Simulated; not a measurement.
# GdPd3 (Pm-3m): a series of runs, part 2 of 2

### Step 6. Relaxation of cell and atoms, PBEsol, collinear spin, ferromagnetic start, target pressure 20 GPa, at which the enthalpy is minimised

The input, input.yaml:

```yaml
crystal:
  lattice:
    - [4.08, 0.0, 0.0]
    - [0.0, 4.08, 0.0]
    - [0.0, 0.0, 4.08]
  atoms:
    - { symbol: Gd, position: [0.0, 0.0, 0.0], spin: 7.0 }
    - { symbol: Pd, position: [0.5, 0.5, 0.0] }
    - { symbol: Pd, position: [0.5, 0.0, 0.5] }
    - { symbol: Pd, position: [0.0, 0.5, 0.5] }
hamiltonian:
  xc: pbesol
  pseudopotentials: { kind: paw }
magnetization:
  spin_polarized: true
kpoints:
  mp_grid: { grid: [7, 7, 7] }
scf:
  occupations: { method: fermi_dirac, width: 0.05 }
output:
  forces: true
  stress: true
  eigenvalues: true
  write_density: true
  write_potential: true
  elf: true
  volumetric_format: npy
relax:
  f_tol: 0.01
  max_steps: 40
  cell: { stress_tol: 0.05, p_target: 20.0 }
```

Potentials or basis: built-in PAW.

The run is started by

```console
$ dft run input.yaml --threads 2 --pin off --max-ram 5632MiB --backend cpu --events-out ev --progress --plain --runs-dir out
```

It took 28 s on 2 threads of Arm Neoverse V1, shared host; peak memory 0.43 GiB.

It converged, with:

* Free energy: -29950.9480 eV
* Relaxed volume: 15.18 Å³/atom
* Relaxed cell: a = 3.931 Å, b = 3.931 Å, c = 3.931 Å, α = 90.00°, β = 90.00°, γ = 90.00°
* Space group after relaxing: Pm-3m (No. 221)
* Energy change on relaxing (the enthalpy is what falls): +95.3 meV/atom
* Ionic steps: 5
* Pressure after relaxing: 20.0 GPa
* Band gap on the k mesh: none (metal or under the smearing width)
* Net moment: 7.05 μB per cell
* Absolute moment: 7.05 μB per cell
* Site moments: Gd +6.89; Pd +0.01 μB

Step by step:
| step | energy change (eV) | largest force (eV/Å) | volume (Å³) |
| --- | --- | --- | --- |
| 1 | 0.0000 | 0.0000 | 67.92 |
| 2 | 0.7273 | 0.0000 | 58.46 |
| 3 | 0.3239 | 0.0000 | 61.19 |
| 4 | 0.3782 | 0.0000 | 60.73 |
| 5 | 0.3812 | 0.0000 | 60.73 |

Final structure:
```xyz
4
Lattice="3.9307 0.0000 0.0000 0.0000 3.9307 0.0000 0.0000 0.0000 3.9307" Properties=species:S:1:pos:R:3 pbc="T T T"
Gd    0.0000    0.0000    0.0000
Pd    1.9653    1.9653    0.0000
Pd    1.9653    0.0000    1.9653
Pd    0.0000    1.9653    1.9653
```

Levels at points of the mesh, in eV from the Fermi level:
Spin up:
| k point | band 35 | band 36 | band 37 | band 38 | band 39 | band 40 | band 41 | band 42 | band 43 | band 44 |
| --- | --- | --- | --- | --- | --- | --- | --- | --- | --- | --- |
| (0.00, 0.00, 0.00) | -1.24 | -0.60 | -0.07 | -0.07 | -0.07 | 3.98 | 3.98 | 4.08 | 4.08 | 4.08 |
Spin down:
```csv
k point,band 28,band 29,band 30,band 31,band 32,band 33,band 34,band 35,band 36,band 37
"(0.00, 0.00, 0.00)",-1.21,-0.59,-0.06,-0.06,-0.06,1.61,1.61,1.61,1.67,1.67
```

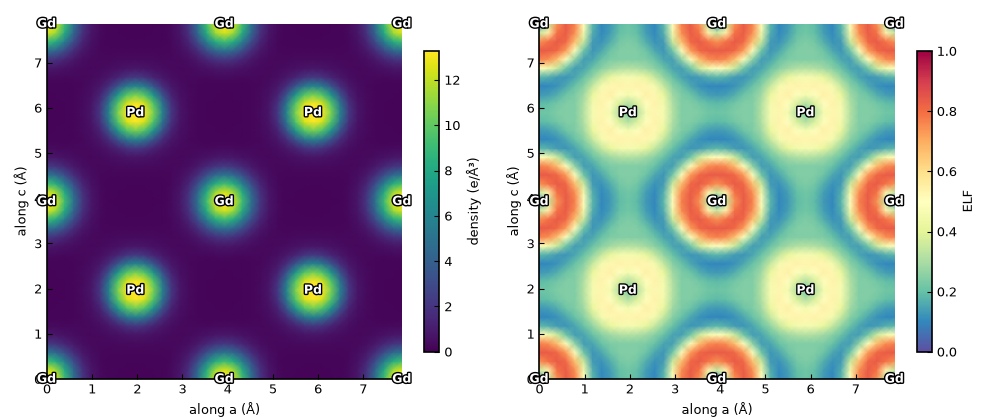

Density (left) and ELF (right) in the ac plane at y = 1.000 (fractional), which holds Gd and Pd. Only atoms in the plane are labelled. Both are smooth pseudo-fields of the valence electrons: close to the nuclei they are not physical.

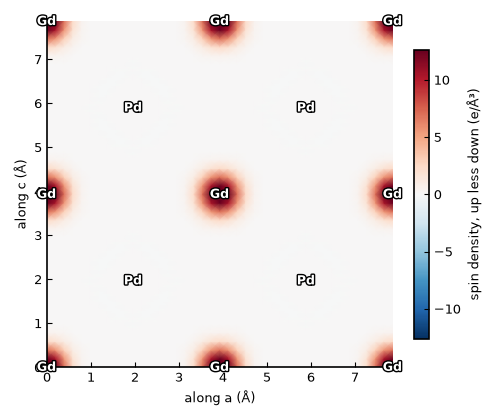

Spin density in the ac plane at y = 1.000 (fractional), which holds Gd and Pd.

Caveat: the plane-wave basis is chosen anew once the cell has moved, so the energies of steps on either side of that aren't comparable; spin-orbit coupling is left out, which moves the levels of the heavy elements; without U or exact exchange the place of the open f shell is unreliable, which can spoil levels, moments and volumes.

### Step 7. Relaxation of cell and atoms, PBEsol, collinear spin, ferromagnetic start, target pressure 30 GPa, at which the enthalpy is minimised

Edit input.yaml of step 6 so:

```diff
@@ -23,6 +23,2 @@
   eigenvalues: true
-  write_density: true
-  write_potential: true
-  elf: true
-  volumetric_format: npy
 relax:
@@ -30,2 +26,2 @@
   max_steps: 40
-  cell: { stress_tol: 0.05, p_target: 20.0 }
+  cell: { stress_tol: 0.05, p_target: 30.0 }
```

The run is started by

```console
$ dft run input.yaml --threads 2 --pin off --max-ram 5632MiB --backend cpu --events-out ev --progress --plain --runs-dir out
```

Wall time 24 s (2 threads of Arm Neoverse V1, shared host); peak memory 0.43 GiB.

Results (log left out):

- Free energy: -29950.5897 eV
- Relaxed volume: 14.60 Å³/atom
- Relaxed cell: a = 3.880 Å, b = 3.880 Å, c = 3.880 Å, α = 90.00°, β = 90.00°, γ = 90.00°
- Space group after relaxing: Pm-3m (No. 221)
- Energy change on relaxing (the enthalpy is what falls): +184.9 meV/atom
- Ionic steps: 5
- Pressure after relaxing: 30.0 GPa
- Band gap on the k mesh: none (metal or under the smearing width)
- Net moment: 7.05 μB per cell
- Absolute moment: 7.05 μB per cell
- Site moments: Gd +6.88; Pd +0.02 μB

The path:
| step | energy change (eV) | largest force (eV/Å) | volume (Å³) |
| --- | --- | --- | --- |
| 1 | 0.0000 | 0.0000 | 67.92 |
| 2 | 0.7273 | 0.0000 | 58.46 |
| 3 | 0.7376 | 0.0000 | 58.41 |
| 4 | 0.7354 | 0.0000 | 58.42 |
| 5 | 0.7396 | 0.0000 | 58.42 |

Final structure:
```
CELL_PARAMETERS angstrom
3.88014 0.00000 0.00000
0.00000 3.88014 0.00000
0.00000 0.00000 3.88014
ATOMIC_POSITIONS crystal
Gd 0.00000 0.00000 0.00000
Pd 0.50000 0.50000 0.00000
Pd 0.50000 0.00000 0.50000
Pd 0.00000 0.50000 0.50000
```

Levels at points of the mesh, in eV from the Fermi level:
Spin up:
```
           k point  band 36  band 37  band 38  band 39  band 40  band 41  band 42  band 43
(0.00, 0.00, 0.00)    -0.61    -0.05    -0.05    -0.05     4.14     4.14     4.22     4.22
```
Spin down:
```csv
k point,band 29,band 30,band 31,band 32,band 33,band 34,band 35,band 36
"(0.00, 0.00, 0.00)",-0.60,-0.04,-0.04,-0.04,1.66,1.66,1.66,1.72
```

Caveat: the plane-wave basis is chosen anew once the cell has moved, so the energies of steps on either side of that aren't comparable; spin-orbit coupling is left out, which moves the levels of the heavy elements; without U or exact exchange the place of the open f shell is unreliable, which can spoil levels, moments and volumes. Zero-point motion and thermal expansion aren't in these numbers.

### Step 8. The runs side by side

```tsv
cell	target pressure (GPa)	gap on the mesh (eV)	pressure (GPa)	moment (μB)
relaxed	0	none	0.0	7.05
relaxed to 2 GPa	2	none	2.0	7.05
relaxed to 5 GPa	5	none	5.0	7.05
relaxed to 10 GPa	10	none	10.0	7.05
relaxed to 20 GPa	20	none	20.0	7.05
relaxed to 30 GPa	30	none	30.0	7.05
```

Alike in all rows: task relaxation of cell and atoms; level PBEsol; potentials or basis built-in PAW; spin collinear, ferromagnetic start; k mesh 7 × 7 × 7; cutoff (eV) 420; smearing fermi-dirac 0.05 eV.

Caveats: the plane-wave basis is chosen anew once the cell has moved, so the energies of steps on either side of that aren't comparable; spin-orbit coupling is left out, which moves the levels of the heavy elements; without U or exact exchange the place of the open f shell is unreliable, which can spoil levels, moments and volumes.

Total energies depend on the potentials used, so only differences within one code and one set of settings carry meaning.
